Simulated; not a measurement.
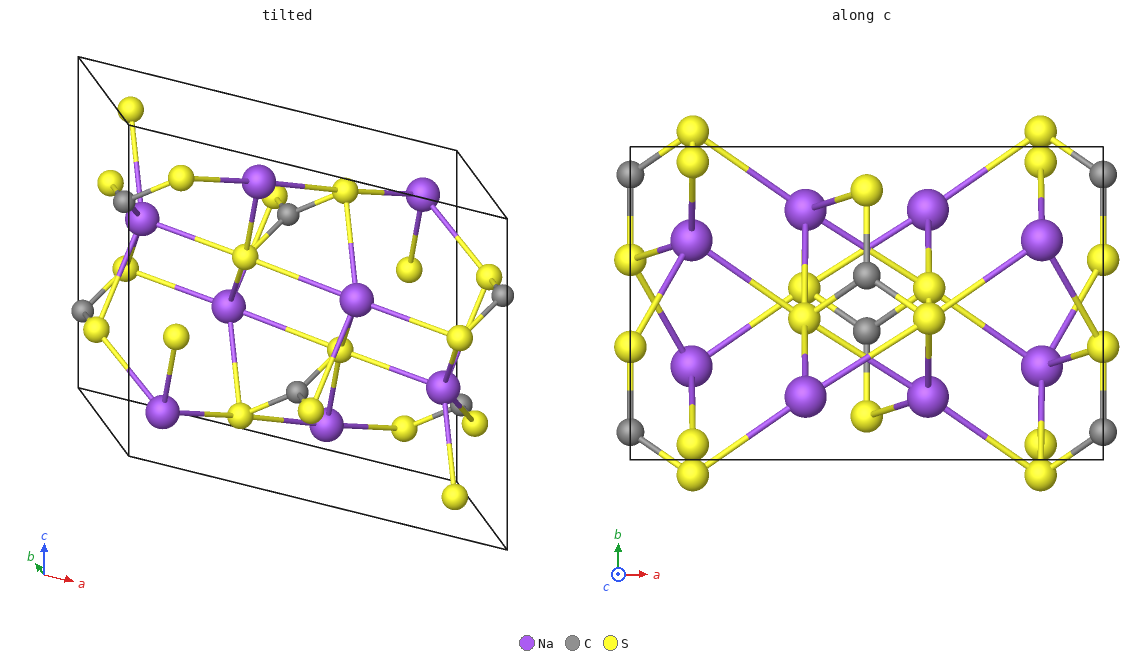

Structure drawing (ball-and-stick), viewed slightly off an axis and along the c axis. The frame is the conventional unit cell; atoms at its boundary are shown with their periodic copies.

Na₂CS₃, space group C2/c (No. 15), a = 10.002 Å, b = 6.329 Å, c = 8.517 Å, α = 90.00°, β = 107.16°, γ = 90.00°. Source of the structure: a structure listed in the Materials Project. Earlier steps of the study may have refined or changed the cell and positions. A calculation with the program used it as input.

This one geometry was computed with an electronic-structure code (DFT, plane waves, PAW) at four levels of theory: HSE06, r2SCAN, PBE and PBE0. It was relaxed beforehand with r2SCAN.

How does the band gap change with the level of theory?

Answer. PBE: a gap of 1.19 eV, indirect; r2SCAN: a gap of 1.46 eV, indirect; HSE06: a gap of 2.20 eV, indirect; PBE0: a gap of 2.93 eV, indirect.

Collect the results in a table.

Answer.
| level | cutoff (eV) | k-mesh of the run's cell | gap (eV) | pressure (GPa) |
| --- | --- | --- | --- | --- |
| HSE06 | 420 | 4×4×2 | 2.20 | 0.0 |
| r2SCAN | 500 | 6×6×4 | 1.46 | 0.0 |
| PBE | 420 | 6×6×4 | 1.19 | 1.2 |
| PBE0 | 420 | 4×4×2 | 2.93 | -0.1 |

Gaps are taken on the k-mesh or band path of each run.

Wall time of the runs with 12 atoms in the input: PBE band structure, 15 s; r2SCAN single point, 21 s; HSE06 single point, 3.1 min; PBE0 single point, 3.1 min. They ran on 8 threads of Arm Neoverse N1. The times give a sense of scale, and aren't a controlled comparison. The hosts were shared, and the program was a development build.
